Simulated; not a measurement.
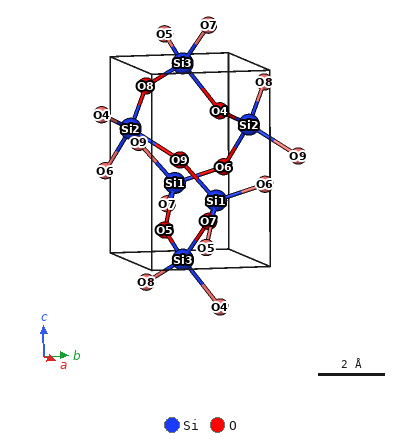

Fig. 1: The structure as given in the input (ball-and-stick view of the cell of the calculation, set on other vectors, seen slightly off an axis; neighbours outside the cell are drawn fainter; atoms are numbered from 1 in the order of the input). Near neighbours in the crystal (not all of them lie inside the picture): Si has 4 O at 1.51 to 1.90 Å; O has 2 Si at 1.51 to 1.90 Å.

# SiO$_{2}$: single-point calculation

The run: single-point calculation of SiO$_{2}$ (P1, 9 atoms in the cell). Method and program: DFT, PBE, dispersion d3bj, plane waves, PAW, no spin polarisation.

The structure derives from an entry of the Crystallography Open Database. Some settings of this run were made unusual or wrong on purpose. Figures and captions count atoms from 1; the log counts them from 0 in places.

### The input
```yaml
crystal:
  lattice:
    - [4.9155073849, 0.2035711009, -0.1392065225]
    - [-2.2814559477, 4.1044333766, -0.0076671526]
    - [-0.153559854, -0.0984239324, 6.0570905698]
  atoms:
    - { symbol: Si, position: [0.4583907482, -0.0106467539, 0.6534186815] }
    - { symbol: Si, position: [0.0098629782, 0.4796049198, 0.3198400132] }
    - { symbol: Si, position: [0.547864905, 0.5405842927, 0.0018123928] }
    - { symbol: O, position: [0.2804116476, 0.4072207738, 0.2369152128] }
    - { symbol: O, position: [0.5875612171, 0.8628331049, 0.8793757985] }
    - { symbol: O, position: [0.1371235304, 0.7285060837, 0.5537446287] }
    - { symbol: O, position: [0.4187689839, 0.2853408656, 0.7867962671] }
    - { symbol: O, position: [0.8445611414, 0.5784367848, 0.1142737422] }
    - { symbol: O, position: [0.7154548481, 0.1281199287, 0.4538232631] }
basis:
  ecutwfc: 420
kpoints:
  mp_grid: { grid: [6, 6, 4] }
hamiltonian:
  xc: pbe
  dispersion: d3bj
scf:
  occupations: { method: gaussian, width: 0.05 }
  convergence: { dr2_threshold: 1.0e-16 }
  max_iter: 60
output:
  forces: true
  eigenvalues: true
  stress: true
```

Run on 2 threads of Intel Xeon (Granite Rapids), 32 GiB of memory available, shared host.

Command:
```bash
dft run input.yaml --threads 2 --pin off --max-ram 5120MiB --backend cpu --events-out ev --progress --plain --runs-dir out
```

### The program's output
```
Engine: dft, x86_64-unknown-linux-gnu
Pseudopotentials: kind: paw
Pseudopotential: Si, paw, valence charge 4, recommended cutoff 420 eV (normal), Si.paw
Pseudopotential: O, paw, valence charge 6, recommended cutoff 420 eV (normal), O.paw
Functional definition: PBE
  parameter kappa = 0.804
  parameter beta = 0.06672455060314922
  exchange = pbe_x(kappa = kappa, mu = beta*pi^2/3)
  correlation = pbe_c(beta = beta)
Crystal: 9 atoms, lattice volume = 124.895 Å³
Basis set: ecut = 420 eV, 2443 PW (Γ), exchange–correlation on 72×64×90 points (8 copies of the dense FFT grid, shifted against one another)
Bands: 33, of which v1, the nominal top of the filled ones, is band 24 counted from 1 (23 counted from 0)
Symmetry: 1 space group operations
Space group: P1 (ITA 1), of the structure as read, at distance tolerance 5.0e-5 Å
k-points: 76 of 144 (time reversal used)
Non-local potential: Si, projectors of the file, l = 0: 2, l = 1: 2, l = 2: 2
Non-local potential: O, projectors of the file, l = 0: 2, l = 1: 2, l = 2: 1
PAW form: soft (Blöchl's): semilocal exchange-correlation on the pseudo side does not see the compensation charge
PAW one-centre angular grid: Si, 110 points (default); XC on 64 Gauss nodes
PAW one-centre angular grid: O, 110 points (default); XC on 64 Gauss nodes
Initial density: superposition of atomic densities (neutral atoms: chi_scale 0, normalization atom), corrected by the library's trained network
Initial wavefunctions: pseudopotential atomic-orbital guess
Functional: x = pbe(κ = 0.804, μ = 0.2195149727645171), c = pbe(β = 0.06672455060314922)
SCF iter   1: F=—  HF=-5321.111028 eV  |F-HF|=—  |Δ(HF+E_count)|=         —  Δρ=1.87e-3  dr2=2.29e-3  ethr=1.77e-3  ⟨swp⟩=6.5  Hψ=13538  notcnv=0  defer=91
preconditioner: auto → Resta (q_TF=auto, 2.326 Å⁻¹)  ε∞=3.2  [insulator: Δε(μ)=4.258 eV  Ē_g=15.561 eV  σ=0.050 eV  W_gap=1.00  n_scr=22 (ndim 8)  ℏωp=23.0 eV  f_vac=0.126  D(μ)=0.00/eV (n_scr^D=0)  ε∞_Penn≈3.2]
SCF iter   2: F=—  HF=-5321.113691 eV  |F-HF|=—  |Δ(HF+E_count)|=   2.66e-3  Δρ=8.82e-4  dr2=4.17e-4  ethr=4.78e-6  ⟨swp⟩=2.4  Hψ=4957  notcnv=0  defer=154
SCF iter   3: F=—  HF=-5321.114374 eV  |F-HF|=—  |Δ(HF+E_count)|=   6.83e-4  Δρ=3.59e-4  dr2=1.18e-4  ethr=8.70e-7  ⟨swp⟩=2.0  Hψ=3701  notcnv=0  defer=78
automatic band count: iteration 3 solves 32 bands in place of 33: the levels show a gap, and the empty bands left out lie too high to hold charge; the band table lists the bands solved (type scf.n_extra_bands for more)
SCF iter   4: F=—  HF=-5321.114510 eV  |F-HF|=—  |Δ(HF+E_count)|=   1.36e-4  Δρ=8.27e-5  dr2=8.72e-6  ethr=2.46e-7  ⟨swp⟩=2.2  Hψ=3601  notcnv=0  defer=78
SCF iter   5: F=—  HF=-5321.114532 eV  |F-HF|=—  |Δ(HF+E_count)|=   2.16e-5  Δρ=4.55e-5  dr2=2.22e-6  ethr=1.82e-8  ⟨swp⟩=2.0  Hψ=4037  notcnv=0  defer=78
SCF iter   6: F=—  HF=-5321.114533 eV  |F-HF|=—  |Δ(HF+E_count)|=   1.65e-6  Δρ=1.39e-5  dr2=2.04e-7  ethr=4.62e-9  ⟨swp⟩=2.0  Hψ=3650  notcnv=0  defer=78
SCF iter   7: F=—  HF=-5321.114534 eV  |F-HF|=—  |Δ(HF+E_count)|=   2.31e-7  Δρ=4.62e-6  dr2=2.19e-8  ethr=4.25e-10  ⟨swp⟩=2.0  Hψ=3552  notcnv=0  defer=78
SCF iter   8: F=—  HF=-5321.114534 eV  |F-HF|=—  |Δ(HF+E_count)|=   3.26e-8  Δρ=3.39e-6  dr2=1.06e-8  ethr=4.56e-11  ⟨swp⟩=2.0  Hψ=4047  notcnv=0  defer=78
SCF iter   9: F=—  HF=-5321.114534 eV  |F-HF|=—  |Δ(HF+E_count)|=  6.20e-10  Δρ=5.48e-7  dr2=3.30e-10  ethr=2.21e-11  ⟨swp⟩=2.0  Hψ=3657  notcnv=0  defer=78
SCF iter  10: F=—  HF=-5321.114534 eV  |F-HF|=—  |Δ(HF+E_count)|=  6.37e-10  Δρ=1.70e-7  dr2=3.26e-11  ethr=6.87e-13 (applied; sched 1.00e-12)  ⟨swp⟩=2.0  Hψ=3709  notcnv=0  defer=114
SCF iter  11: F=—  HF=-5321.114534 eV  |F-HF|=—  |Δ(HF+E_count)|=  2.46e-11  Δρ=1.64e-7  dr2=2.56e-11  ethr=6.78e-14 (applied; sched 1.00e-12)  ⟨swp⟩=2.0  Hψ=3991  notcnv=0  defer=146
SCF iter  12: F=—  HF=-5321.114534 eV  |F-HF|=—  |Δ(HF+E_count)|=  3.64e-12  Δρ=2.66e-8  dr2=8.14e-13  ethr=5.33e-14 (applied; sched 1.00e-12)  ⟨swp⟩=2.0  Hψ=3733  notcnv=0  defer=146
SCF iter  13: F=—  HF=-5321.114534 eV  |F-HF|=—  |Δ(HF+E_count)|=    0.00e0  Δρ=1.69e-8  dr2=2.85e-13  ethr=1.70e-15 (applied; sched 1.00e-12)  ⟨swp⟩=2.0  Hψ=3730  notcnv=0  defer=146
SCF iter  14: F=—  HF=-5321.114534 eV  |F-HF|=—  |Δ(HF+E_count)|=    0.00e0  Δρ=2.79e-9  dr2=9.02e-15  ethr=5.94e-16 (applied; sched 1.00e-12)  ⟨swp⟩=2.0  Hψ=3730  notcnv=0  defer=146
SCF iter  15: F=—  HF=-5321.114534 eV  |F-HF|=—  |Δ(HF+E_count)|=    0.00e0  Δρ=9.16e-10  dr2=9.11e-16  ethr=1.88e-17 (applied; sched 1.00e-12)  ⟨swp⟩=2.0  Hψ=3654  notcnv=0  defer=146
SCF iter  16: F=—  HF=-5321.114534 eV  |F-HF|=—  |Δ(HF+E_count)|=  9.09e-13  Δρ=5.35e-10  dr2=2.77e-16  ethr=1.90e-18 (applied; sched 1.00e-12)  ⟨swp⟩=2.0  Hψ=3963  notcnv=0  defer=146
SCF iter  17: F=-5321.114534 eV  HF=-5321.114534 eV  |F-HF|=9.09e-13  |Δ(HF+E_count)|=  9.09e-13  Δρ=1.20e-10  dr2=1.99e-17  ethr=1.00e-12  ⟨swp⟩=6.7  Hψ=6111  notcnv=0
SCF 1 converged in 17 iterations: F = -5321.114534 eV  dr2 = 1.99e-17
  greatest PAW one-centre occupation: 0.868 electrons in one spin orbital (limit 2), on the O atom at site 7 (counted from 0), in its partial waves of l = 0
```

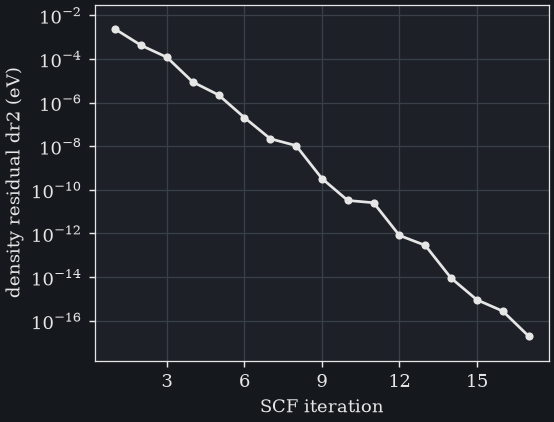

Fig. 2: Convergence of the self-consistent field: density residual dr2 against the SCF iteration. The residual falls at every step.

```
SCF converged after 17 iterations
Free energy (F): -5321.114534 eV
Harris-Foulkes:  -5321.114534 eV  (|F-HF|=9.09e-13)
Internal energy: -5321.114534 eV  (E = F + TS)
E sigma→0 (E₀):  -5321.114534 eV
Fermi energy:    4.216742 eV
--- Per-component energies (eV) ---
  E_band       = -230.443730
  E_kinetic    = 1189.591841
  E_local      = -2999.912662  (includes V_loc(G=0)·N_el)
  E_nonlocal   = 356.677732
  E_hartree    = 1077.261113
  E_xc         = -608.018827
  E_vxc        = -705.057828  (∫ρ·V_xc dr)
  E_paw        = -2490.517159  (= ΣΔE_a)
  E_vpaw       = -226.280185  (= ΣTr[D̂ρ^β])
  E_aug_tail   = 0.015147  (compensation charges beyond the density's cutoff)
  E_ewald      = -1845.059823
  E_disp       = -1.151893  (pairwise vdW)
  E_smearing   = -0.000000  (= −TS)
  E_closure    = -0.000000  (closes the sum)
  Σ components = -5321.114534   (vs F -5321.114534, Δ=0.00e0)
--- Forces (eV/Å), atoms counted from 1 ---
  atom   1  Si     1.82587713     2.93156618     1.05863255
  atom   2  Si    -0.47281248    -1.99507717     3.70885050
  atom   3  Si    -5.59590108    -2.01651120    -1.98199025
  atom   4  O      0.89854760     1.03145843    -2.44710224
  atom   5  O     -0.41913921     0.17354296    -0.25509587
  atom   6  O     -0.75833375    -1.60064412    -2.44044585
  atom   7  O      0.36935315    -0.68346066     0.09901777
  atom   8  O      4.11158355     0.66909434     2.56454160
  atom   9  O      0.04082492     1.49003176    -0.30640817
  max |Σ_I F_I| component: 5.11e-7 eV/Å
--- Stress (GPa, compression-positive) ---
       -0.246568      -3.568647      12.026108
       -3.568648      -9.130531       5.560668
       12.026113       5.560669     -22.588016
  P = ⅓ Tr σ = -10.6550 GPa (-106.550 kbar)
--- Band table (eV; the first three rows and the last of 76) ---
  k-point 0: bands = ["-17.6898", "-16.4329", "-15.8403", "-15.1774", "-14.7460", "-14.2945", "-6.6664", "-5.9695", "-3.7590", "-3.2385", "-2.9753", "-2.7190", "-1.3397", "-1.0641", "-0.7035", "-0.4159", "0.1691", "0.4360", "0.5821", "0.7606", "1.0503", "1.4029", "1.7834", "1.9668", "6.3463", "9.6230", "9.7137", "10.6767", "10.9151", "11.7994", "12.0983", "12.4577"]
  k-point 1: bands = ["-17.6585", "-16.5411", "-15.7810", "-15.1582", "-14.7459", "-14.2836", "-7.0502", "-5.3884", "-3.8847", "-3.3244", "-3.0136", "-2.6250", "-1.3094", "-1.0857", "-0.6173", "-0.3358", "-0.0025", "0.2985", "0.4898", "0.7004", "1.0651", "1.4406", "1.8259", "2.0052", "6.8852", "9.2475", "9.8158", "10.2633", "11.0085", "11.3097", "12.0228", "12.3309"]
  k-point 2: bands = ["-17.6236", "-16.6380", "-15.7375", "-15.1386", "-14.7459", "-14.2722", "-7.2719", "-4.8404", "-4.1380", "-3.3989", "-3.0641", "-2.5183", "-1.2265", "-1.1698", "-0.4523", "-0.4258", "-0.0617", "0.1654", "0.3981", "0.6492", "1.0569", "1.4943", "1.8758", "2.0121", "7.8752", "8.4388", "9.8193", "10.1381", "10.3815", "11.6378", "11.9393", "12.2230"]
  k-point 75: bands = ["-17.4804", "-16.3806", "-15.8016", "-15.2356", "-15.2011", "-14.3003", "-6.3430", "-5.5161", "-4.1992", "-3.3184", "-2.8604", "-2.5654", "-1.5937", "-1.1584", "-0.7319", "-0.3578", "0.2049", "0.3210", "0.5095", "0.7936", "1.0924", "1.2711", "1.5670", "1.9758", "8.3606", "9.0874", "10.1487", "10.7458", "11.0523", "11.5402", "11.6086", "11.8879"]
```

### Outcome

- outcome: converged
- space group (tolerance 0.01 Å): P1 (1)
- electrons treated: 48
- free energy: −5321.1145 eV
- Fermi energy: 4.217 eV
- gap on the k-point mesh: 4.26 eV
- pressure: −10.66 GPa
- largest force (length of the vector): 6.270 eV/Å
- wall time: 10 s (CPU time 20 s)
- peak memory: 0.53 GiB

### Remarks

The input was spoiled on purpose: an extremely tight threshold (`scf.convergence.dr2_threshold`). The threshold was met all the same, at the cost of more iterations.
